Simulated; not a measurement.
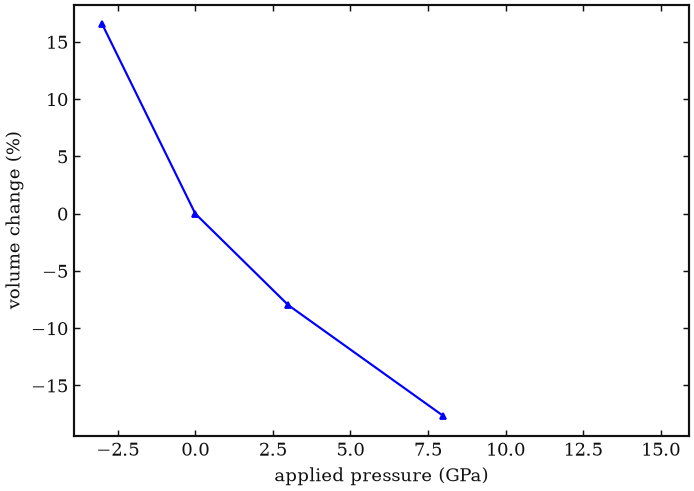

Plotted: volume change against applied pressure for AgI, space group P6_3mc (No. 186).

The given structure:
```
CELL_PARAMETERS angstrom
4.65540 0.00000 0.00000
-2.32770 4.03170 0.00000
0.00000 0.00000 7.58720
ATOMIC_POSITIONS crystal
Ag 0.33333 0.66667 0.00200
Ag 0.66667 0.33333 0.50200
I 0.33333 0.66667 0.37790
I 0.66667 0.33333 0.87790
```

Method: volume, enthalpy and cell of a crystal along a series of hydrostatic pressures at zero temperature, keeping its symmetry; changes are against the given cell; the k mesh follows the cell and the gap; plane waves with PAW datasets, Γ-centred k mesh. Level: r2SCAN, no spin polarisation.

- wave cutoff: 500 eV
- occupations: Gaussian
- k mesh at zero pressure: 6×6×4
- smearing width at zero pressure: 0.02 eV

The point at applied pressure 15 GPa is left out of the plot. What does the calculation give there?

```tsv
applied pressure (GPa)	volume change (%)
15	-27.20
```

Timing: 5 timed runs behind this (inputs of 4 atoms) took 78 s to 5.8 min of wall time each (median 1.7 min), on one thread of Arm Neoverse V2. Of these: r2SCAN cell relaxation, 78 s. The hosts were shared, so the times are rough. The program was a development build.
